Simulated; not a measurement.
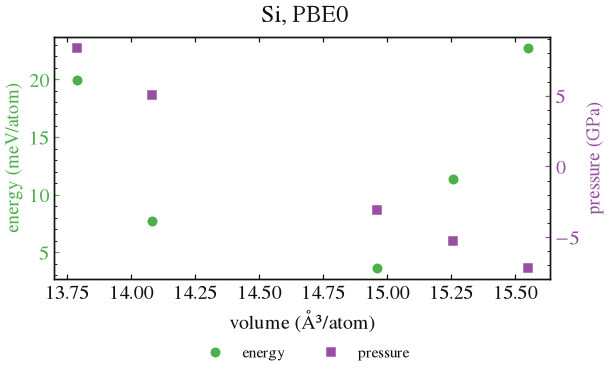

The figure shows the energy and pressure against volume for Si, space group P6/mmm (No. 191).

Cell as given: a = 2.621 Å, b = 2.621 Å, c = 2.466 Å, α = 90.00°, β = 90.00°, γ = 120.00°; 1 atom.

Calculation: plane-wave DFT, no spin polarisation; energies at scaled volumes of the given cell, shape and fractions fixed, counted from the fit's minimum, third-order Birch-Murnaghan fit. Level: PBE0.

```csv
setting,value
k mesh,8×8×6
occupations,Fermi–Dirac
smearing width,0.05 eV
potentials,built-in PAW
wave cutoff,420 eV
density cutoff,1680 eV
```

The points at volume 14.37 Å³/atom and 14.67 Å³/atom are left out of the plot. What values does the calculation give there?

| volume (Å³/atom) | energy (meV/atom) | pressure (GPa) |
| --- | --- | --- |
| 14.37 | 1.33 | 2.01 |
| 14.67 | 0.17 | −0.69 |

Caveats: coarse k mesh; the atomic fractions, and in a volume scan the shape, are frozen while scaling, which makes layered, chain and framework solids too stiff.

Time and hardware: a run of the PBE0 equation of state behind this took 3.2 min of wall time on 2 threads of AMD EPYC 7R13 (Zen 3). The host was shared, and the program was a development build.
